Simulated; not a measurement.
# Run report: Sr$_{3}$Cr$_{2}$O$_{8}$, density-of-states calculation (part 1 of 2)

- system: Sr$_{3}$Cr$_{2}$O$_{8}$ (R-3m, 13 atoms in the cell)
- method: DFT with PBE, PAW plane waves, spin-polarised

The structure derives from an entry of the Crystallography Open Database. It belongs to a series of runs on one base structure; here: another self-consistent electronic state.

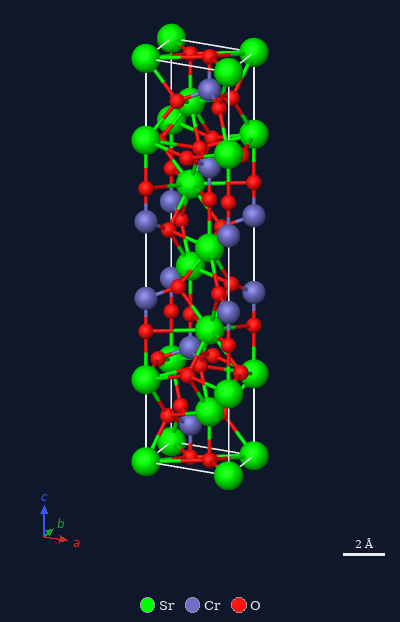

Figure 1. The structure as given in the input (ball-and-stick view of the cell 3 times as large as that of the calculation, set on its symmetry axes, seen slightly off an axis).

## Input
```yaml
crystal:
  lattice:
    - [2.81737628, 1.62661184, 6.82849546]
    - [-2.81737628, 1.62661184, 6.82849546]
    - [0.0, -3.25322368, 6.82849546]
  atoms:
    - { symbol: Sr, position: [0.0, 0.0, 0.0] }
    - { symbol: Sr, position: [0.203, 0.203, 0.203] }
    - { symbol: Sr, position: [0.797, 0.797, 0.797] }
    - { symbol: Cr, position: [0.405, 0.405, 0.405], spin: 3.0 }
    - { symbol: Cr, position: [0.595, 0.595, 0.595], spin: -3.0 }
    - { symbol: O, position: [0.323, 0.323, 0.323] }
    - { symbol: O, position: [0.677, 0.677, 0.677] }
    - { symbol: O, position: [0.733, 0.225, 0.733] }
    - { symbol: O, position: [0.733, 0.733, 0.225] }
    - { symbol: O, position: [0.225, 0.733, 0.733] }
    - { symbol: O, position: [0.267, 0.775, 0.267] }
    - { symbol: O, position: [0.775, 0.267, 0.267] }
    - { symbol: O, position: [0.267, 0.267, 0.775] }
kpoints:
  mp_grid: { grid: [4, 4, 4], shift: [0, 0, 0] }
magnetization:
  spin_polarized: true
scf:
  occupations: { method: fermi_dirac, width: 0.0121 }
  lower_state_search: "off"
  max_iter: 200
hamiltonian:
  pseudopotentials: { kind: paw }
  xc: pbe
basis:
  ecutwfc: 420
  fft_grid_basis: typed
output:
  forces: true
  stress: true
  eigenvalues: true
  populations: true
  elf: true
  write_potential: true
  volumetric_format: npy
  dos:
    e_range: [-12, 8]
    de: 0.05
    projected: { site_lists: { Cr: [Cr], O: [O], Sr: [Sr] } }
  write_density: true
checkpoint:
  read: saved_state
```

Launch command:
```bash
dft run input.yaml --threads 2 --pin off --max-ram 5120MiB --backend cpu --events-out ev --progress --plain --runs-dir out
```

## The program's output
```
Warning: crystal.lattice misses the space group found at crystal.symmetry.tolerance 1.0e-5 in a digit that the deck types, which is why this is a warning: making the lattice exact moves one of its numbers by a whole unit of that number's last typed decimal, or more. The operation that it misses by the most changes a squared length by the fraction 1.19e-6. The run uses the lattice that is a stretch of the typed one, with no rotation, onto the one that keeps every operation to a double's rounding (on a very oblique basis the stretch itself rounds by more); the deck's lattice vector that moved farthest moved by 1.11e-6 Å. To run the lattice as typed, set crystal.symmetry.tolerance under 1.18e-6, the least fraction by which an operation that the lattice misses changes a squared length (the same key also sets how far an atom may lie from its image, so lowering it can lose operations that the atoms keep only within it), or set crystal.symmetry.detect: false (a key that needs symmetry detection or time reversal refuses this as the deck is read). crystal.lattice made exact, in Å and degrees: [[2.817375315536714, 1.6266123968333288, 6.82849546], [-2.817375315536714, 1.6266123968333288, 6.82849546], [0.0, -3.2532247936666567, 6.82849546]]. Pasted over the deck's crystal.lattice, beside positions in fractional coordinates, it runs the same cell (given as lengths and angles, that cell in the form's own orientation, a rigid turn of the misfit's size from the one run here, for which a checkpoint.post_process_only pass over this run's state can be refused: where this run relaxes nothing, give such a pass this deck's own crystal.lattice, as typed; behind a relaxation, as crystal.lattice, the state's own cell, identity.cell in its checkpoint.json), and a matrix so pasted ends this notice, except on a very skew basis of the lattice, where the rounding of the pasted numbers themselves can read as a misfit: the cell is then moved again, and that move is told again. The lattice as run is in this notice's lattice.as_run_ang field (Run.prep()["deck_notices"] in Python, the deck_notice line of an events file, deck_notices of dft run --dry-run=json, or deck_notices in record.json in the deck's checkpoint.write directory).
Warning: checkpoint.read: basis.xc_grid differs: saved 1, current 2 (points along each axis for each point of the dense box; where the key is left out runs that use forces, runs that use the stress, dielectric runs by a finite field, finite-displacement phonons, runs of phonons.displacement_patterns under a GGA or a meta-GGA, phonons by method: dfpt, dielectric runs by the response, runs on support functions, runs on PAW files under a meta-GGA or a hybrid on one, runs at kind: all_electron or under a hybrid on a GGA, runs under a text's formulas of a gradient, and runs on PAW files that evaluate rPW86 or Becke's exchange or LYP's correlation can take a finer level, which can go by the root key accuracy; a number is taken as typed: the saved number, typed, holds this deck to the state's level, where the deck is accepted there); the SCF iterates at this deck's level from the saved density; a trajectory continued from that state goes on on another energy surface; basis.xc_grid: 1, typed and accepted, keeps it on the saved one
Engine: dft, aarch64-unknown-linux-gnu
Pseudopotentials: kind: paw
Pseudopotential: Sr, paw, valence charge 10, recommended cutoff 420 eV (normal), Sr.paw
Pseudopotential: Cr, paw, valence charge 14, recommended cutoff 420 eV (normal), Cr.paw
Pseudopotential: O, paw, valence charge 6, recommended cutoff 420 eV (normal), O.paw
Functional definition: PBE
  parameter kappa = 0.804
  parameter beta = 0.06672455060314922
  exchange = pbe_x(kappa = kappa, mu = beta*pi^2/3)
  correlation = pbe_c(beta = beta)
Crystal: 13 atoms, lattice volume = 187.761 Å³
Basis set: ecut = 420 eV, 3683 PW (Γ), exchange–correlation on 108×108×108 points (8 copies of the dense FFT grid, shifted against one another)
Bands: 69, of which v1, the nominal top of the filled ones, is band 53 counted from 1 (52 counted from 0)
Symmetry: 6 space group operations
Space group: R3m (ITA 160), of the structure as read, at distance tolerance 5.7e-5 Å
Magnetic group: BNS 166.99 (UNI 1329), of the structure as read, at distance tolerance 5.7e-5 Å
k-points: 13 of 64 (time reversal used)
Non-local potential: Sr, projectors of the file, l = 0: 3, l = 1: 2, l = 2: 2
Non-local potential: Cr, projectors of the file, l = 0: 3, l = 1: 2, l = 2: 3, l = 3: 1
Non-local potential: O, projectors of the file, l = 0: 2, l = 1: 2, l = 2: 1
PAW form: soft (Blöchl's): semilocal exchange-correlation on the pseudo side does not see the compensation charge
PAW one-centre angular grid: Sr, 110 points (default); XC on 64 Gauss nodes
PAW one-centre angular grid: Cr, 590 points (default); XC on 64 Gauss nodes
PAW one-centre angular grid: O, 110 points (default); XC on 64 Gauss nodes
Initial density: read from a saved state, or passed on in memory by an earlier SCF of this step, an earlier step, the calling program or the single point that the run made first
Starting moments: Σ|m| = 6 μB on 2 of 13 sites; this step starts from the density that it was given
Initial wavefunctions: pseudopotential atomic-orbital guess
Functional: x = pbe(κ = 0.804, μ = 0.2195149727645171), c = pbe(β = 0.06672455060314922)
iter 1 solved again at ethr=3.96e-6 eV; its pass at ethr=3.10e-3 eV (dr2=4.20e-3 eV) is discarded
SCF iter   1: F=—  HF=-21939.909508 eV  |F-HF|=—  |Δ(HF+E_count)|=         —  Δρ=3.30e-3 (↑3.29e-3 ↓3.30e-3)  dr2=4.35e-3  dr2_m=6.28e-3  M=0.006 μB ∫|m|=2.183 μB  β_m=0.30  ethr=3.96e-6  ⟨swp⟩=7.2  Hψ=12438  notcnv=0  defer=3
preconditioner: auto → Resta (q_TF=auto, 2.480 Å⁻¹)  ε∞=4.9  [insulator: Δε(μ)=0.101 eV  Ē_g=12.557 eV  σ=0.012 eV  W_gap=0.62  n_scr=46 (ndim 8)  ℏωp=24.8 eV  f_vac=0.001  D(μ)=8.60/eV (n_scr^D=78)  ε∞_Penn≈4.9]
spin=Collinear: Resta preconditioning applied to the charge; magnetization (m = ρ↑ − ρ↓) channel mixes plain (no charge-response kernel on spin).
SCF iter   2: F=—  HF=-21939.996795 eV  |F-HF|=—  |Δ(HF+E_count)|=   8.73e-2  Δρ=2.42e-3 (↑2.37e-3 ↓2.42e-3)  dr2=4.30e-3  dr2_m=3.29e-3  M=-0.026 μB ∫|m|=2.184 μB  β_m=0.30  ethr=3.96e-6  ⟨swp⟩=2.2  Hψ=2864  notcnv=0
SCF iter   3: F=—  HF=-21940.042667 eV  |F-HF|=—  |Δ(HF+E_count)|=   4.59e-2  Δρ=2.80e-3 (↑2.74e-3 ↓2.80e-3)  dr2=3.71e-2  dr2_m=4.79e-3  M=0.098 μB ∫|m|=2.185 μB  β_m=0.30  ethr=3.96e-6  ⟨swp⟩=2.0  Hψ=2849  notcnv=0
SCF iter   4: F=—  HF=-21940.073920 eV  |F-HF|=—  |Δ(HF+E_count)|=   3.13e-2  Δρ=1.28e-3 (↑1.28e-3 ↓1.08e-3)  dr2=4.40e-3  dr2_m=1.25e-3  M=-0.023 μB ∫|m|=2.184 μB  β_m=0.30  ethr=3.96e-6  ⟨swp⟩=2.0  Hψ=3159  notcnv=0
SCF iter   5: F=—  HF=-21940.083643 eV  |F-HF|=—  |Δ(HF+E_count)|=   9.72e-3  Δρ=4.71e-4 (↑4.71e-4 ↓4.63e-4)  dr2=3.31e-5  dr2_m=3.67e-4  M=0.005 μB ∫|m|=2.185 μB  β_m=0.30  ethr=3.96e-6  ⟨swp⟩=2.1  Hψ=2220  notcnv=0
SCF iter   6: F=—  HF=-21940.087138 eV  |F-HF|=—  |Δ(HF+E_count)|=   3.49e-3  Δρ=3.56e-4 (↑3.43e-4 ↓3.56e-4)  dr2=4.29e-5  dr2_m=2.03e-4  M=-0.002 μB ∫|m|=2.185 μB  β_m=0.30  ethr=3.13e-8  ⟨swp⟩=2.1  Hψ=3448  notcnv=0
SCF iter   7: F=—  HF=-21940.088722 eV  |F-HF|=—  |Δ(HF+E_count)|=   1.58e-3  Δρ=2.44e-4 (↑2.44e-4 ↓2.30e-4)  dr2=5.10e-5  dr2_m=8.93e-5  M=0.005 μB ∫|m|=2.185 μB  β_m=0.30  ethr=3.13e-8  ⟨swp⟩=2.0  Hψ=3299  notcnv=0
SCF iter   8: F=—  HF=-21940.089121 eV  |F-HF|=—  |Δ(HF+E_count)|=   4.00e-4  Δρ=1.69e-4 (↑1.69e-4 ↓1.62e-4)  dr2=1.14e-5  dr2_m=4.55e-5  M=0.003 μB ∫|m|=2.186 μB  β_m=0.30  ethr=3.13e-8  ⟨swp⟩=2.0  Hψ=3088  notcnv=0
Mixer restart at iter 8: flushing history
spin-set hold released at iteration 8 (site moments contracting): the magnetisation degrees of freedom join the quasi-Newton model from the next iteration; the mixer history was flushed
SCF iter   9: F=—  HF=-21940.089528 eV  |F-HF|=—  |Δ(HF+E_count)|=   4.07e-4  Δρ=2.92e-4 (↑2.71e-4 ↓2.92e-4)  dr2=3.82e-4  dr2_m=8.32e-5  M=-0.010 μB ∫|m|=2.186 μB  β_m=0.32  ethr=1.07e-8  ⟨swp⟩=2.0  Hψ=2892  notcnv=0  recentre
SCF iter  10: F=—  HF=-21940.089600 eV  |F-HF|=—  |Δ(HF+E_count)|=   7.13e-5  Δρ=1.44e-4 (↑1.44e-4 ↓1.25e-4)  dr2=8.19e-5  dr2_m=1.92e-5  M=0.006 μB ∫|m|=2.186 μB  β_m=0.25  ethr=1.07e-8  ⟨swp⟩=2.0  Hψ=3022  notcnv=0
SCF iter  11: F=—  HF=-21940.089903 eV  |F-HF|=—  |Δ(HF+E_count)|=   3.04e-4  Δρ=6.58e-5 (↑5.38e-5 ↓6.58e-5)  dr2=1.24e-5  dr2_m=4.62e-6  M=-0.002 μB ∫|m|=2.186 μB  β_m=0.37  ethr=1.07e-8  ⟨swp⟩=2.0  Hψ=3256  notcnv=0
SCF iter  12: F=—  HF=-21940.089925 eV  |F-HF|=—  |Δ(HF+E_count)|=   2.19e-5  Δρ=3.71e-5 (↑3.71e-5 ↓3.07e-5)  dr2=5.69e-6  dr2_m=1.25e-6  M=-0.001 μB ∫|m|=2.186 μB  β_m=0.37  ethr=1.07e-8  ⟨swp⟩=2.0  Hψ=2252  notcnv=0
SCF iter  13: F=—  HF=-21940.089926 eV  |F-HF|=—  |Δ(HF+E_count)|=   4.28e-7  Δρ=1.59e-5 (↑9.62e-6 ↓1.59e-5)  dr2=6.17e-7  dr2_m=2.30e-7  M=-0.000 μB ∫|m|=2.186 μB  β_m=0.41  ethr=5.37e-9  ⟨swp⟩=1.0  Hψ=1794  notcnv=0
iter 14 did not close the SCF: its close was put off for a magnetic moment that had not settled (scf_convergence_deferred on its scf_iter line)
SCF iter  14: F=-21940.089926 eV  HF=-21940.089926 eV  |F-HF|=1.48e-9  |Δ(HF+E_count)|=   4.16e-8  Δρ=2.55e-6 (↑2.55e-6 ↓2.09e-6)  dr2=1.95e-8  dr2_m=5.92e-9  M=0.000 μB ∫|m|=2.186 μB  β_m=0.56  ethr=9.43e-11  ⟨swp⟩=8.4  Hψ=11830  notcnv=0
SCF iter  15: F=-21940.089926 eV  HF=-21940.089926 eV  |F-HF|=3.17e-8  |Δ(HF+E_count)|=   1.42e-8  Δρ=2.65e-6 (↑2.65e-6 ↓2.46e-6)  dr2=3.89e-8  dr2_m=5.41e-9  M=0.000 μB ∫|m|=2.186 μB  ethr=1.84e-11  ⟨swp⟩=5.3  Hψ=9591  notcnv=0
SCF 1 converged in 15 iterations: F = -21940.089926 eV  dr2 = 3.89e-8
  greatest PAW one-centre occupation: 1.000 electrons in one spin orbital (limit 2), on the Cr atom at site 3 (counted from 0), in its partial waves of l = 0
```

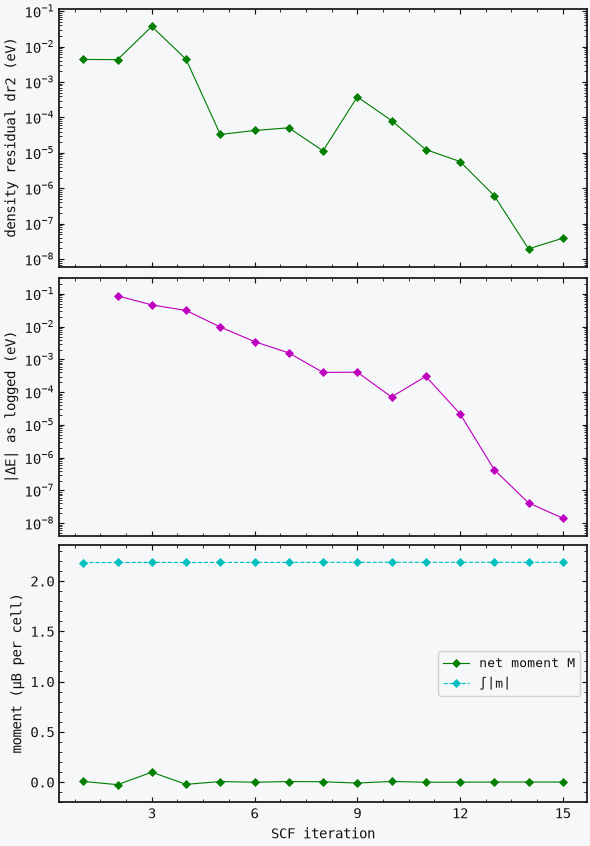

Figure 2. Convergence of the self-consistent field: density residual dr2, size of the energy change and magnetic moment against the SCF iteration. The residual falls unevenly and jumps up by a factor of two or more 2 times on the way down. The net moment starts and ends at 0.0 μB per cell.

```
SCF converged after 15 iterations
Magnetization: 0.0001 μB (53.0000 up, 53.0000 down)
Absolute magnetization: 2.1979 μB (∫|ρ↑−ρ↓|, with the PAW one-centre terms)
Spin contamination: 0.9621 ħ² per cell (⟨S²⟩ above its minimum at these occupations)
Per-site moments (μB) at R_I (Å): [(6.046813363443299e-7, 1.0924631628130568), (0.00041252832471718847, 1.01403157581), (-0.000411444591670265, 1.0140315758099996), (0.7294852455321331, 0.6929215768034995), (-0.7294241305599257, 0.6929215768035011), (0.001296606135210999, 0.6929215768034995), (-0.0012973952278628694, 0.6929215768035011), (-1.4621590086668823e-6, 0.7313266824623389), (-1.4621590087927999e-6, 0.731326682462339), (-1.4621590087626379e-6, 0.7313266824623389), (3.5239710404638674e-7, 0.7313266824623392), (3.523971040924783e-7, 0.7313266824623392), (3.523971041229008e-7, 0.7313266824623392)]
Free energy (F): -21940.089926 eV
Harris-Foulkes:  -21940.089926 eV  (|F-HF|=3.17e-8)
Internal energy: -21940.085295 eV  (E = F + TS)
E sigma→0 (E₀):  -21940.087611 eV
Entropy (-TS):   -0.004630 eV (-0.356 meV/atom)
Fermi energy:    8.784694 eV
--- Per-component energies (eV) ---
  E_band       = -897.168728
  E_kinetic    = 2805.068041
  E_local      = -8843.997140  (includes V_loc(G=0)·N_el)
  E_nonlocal   = 1142.506969
  E_hartree    = 3233.534407
  E_xc         = -1388.260890
  E_vxc        = -1593.298723  (∫ρ·V_xc dr)
  E_paw        = -11730.567407  (= ΣΔE_a)
  E_vpaw       = -874.535764  (= ΣTr[D̂ρ^β])
  E_aug_tail   = 0.019758  (compensation charges beyond the density's cutoff)
  E_ewald      = -7158.389033
  E_smearing   = -0.004630  (= −TS)
  E_closure    = 0.000000  (closes the sum)
  Σ components = -21940.089926   (vs F -21940.089926, Δ=0.00e0)
```

Run time: the run behind this (13 atoms in its input) took 39 s (wall time) on 2 threads of Arm Neoverse V1, with a peak memory of 0.67 GiB. The host was shared, so the time is rough. The program was a development build.
